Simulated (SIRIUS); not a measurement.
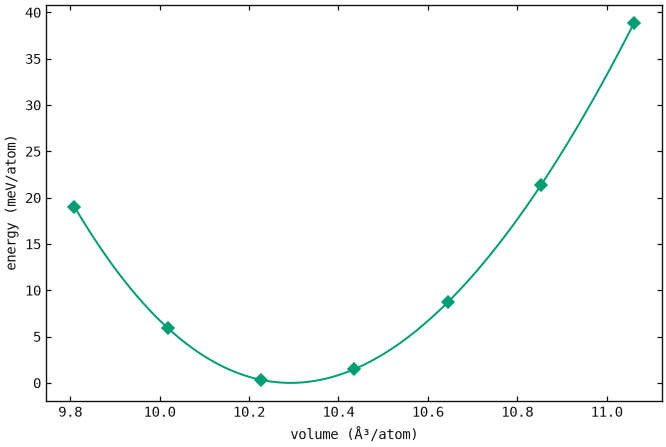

The figure shows the energy against volume.

How it was computed, with SIRIUS 7.12.0: plane-wave DFT, no spin polarisation; energies at scaled volumes of the given cell, shape and fractions fixed, counted from the fit's minimum, third-order Birch-Murnaghan fit. Level: PBEsol.

### For which of these solids was it computed?
A. CsSnBr₃, Pm-3m (No. 221)
B. CdSe, P6_3mc (No. 186)
C. TiO₂, P4_2/mnm (No. 136)

C, TiO₂: energy from 0.33 meV/atom to 38.91 meV/atom, V0 10.29 Å³/atom, B0 247 GPa. The others give: CsSnBr₃, energy from 0.02 meV/atom to 25.24 meV/atom, V0 38.11 Å³/atom, B0 22.3 GPa; CdSe, energy from 0.06 meV/atom to 20.81 meV/atom, V0 28.21 Å³/atom, B0 51.7 GPa.

For CdSe, limits of the calculation: the atomic fractions, and in a volume scan the shape, are frozen while scaling, which makes layered, chain and framework solids too stiff.

For TiO₂, limits of the calculation: the atomic fractions, and in a volume scan the shape, are frozen while scaling, which makes layered, chain and framework solids too stiff.

Time and hardware: 3 timed runs behind this (PBEsol equation of state; inputs of 4 to 6 atoms) took 4.3 to 22 min of wall time each, on 4 threads of various AMD EPYC and Intel Xeon processors. The hosts were shared, so the times are rough.
